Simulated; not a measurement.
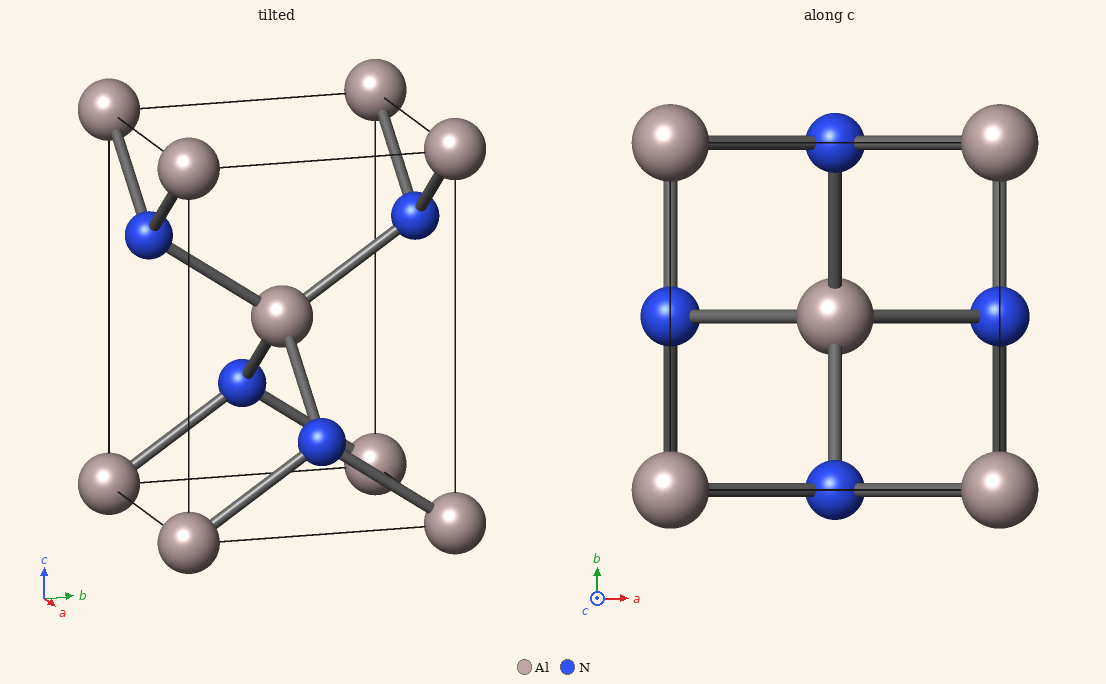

Ball-and-stick representation of a periodic structure, projected slightly off an axis and along the c axis. The wireframe shows the conventional unit cell.

AlN, space group Imm2 (No. 44), a = 3.01 Å, b = 3.17 Å, c = 4.37 Å, α = 90.00°, β = 90.00°, γ = 90.00°.

The numbers come from G0W0 on PBE, plane waves, PAW, using a basis cut at 420 eV, k-points about 0.42 Å⁻¹ apart, no spin polarisation.

### What is the electronic character?

An insulator with a GW gap of 4.34 eV on the k-mesh; by the Kohn–Sham levels that the GW step starts from, with a gap of 3.01 eV, indirect; the smallest direct gap is 3.88 eV.

Origin of the cell: a structure listed in the Materials Project. Earlier steps of the study may have refined or changed the cell and positions. A calculation with the program used it as input.

Run time: the run behind this (2 atoms in its input) took 17 s (wall time) on 4 threads of Intel Xeon 6975P-C (Granite Rapids), with a peak memory of 0.42 GiB. The host was shared, and the program was a development build.
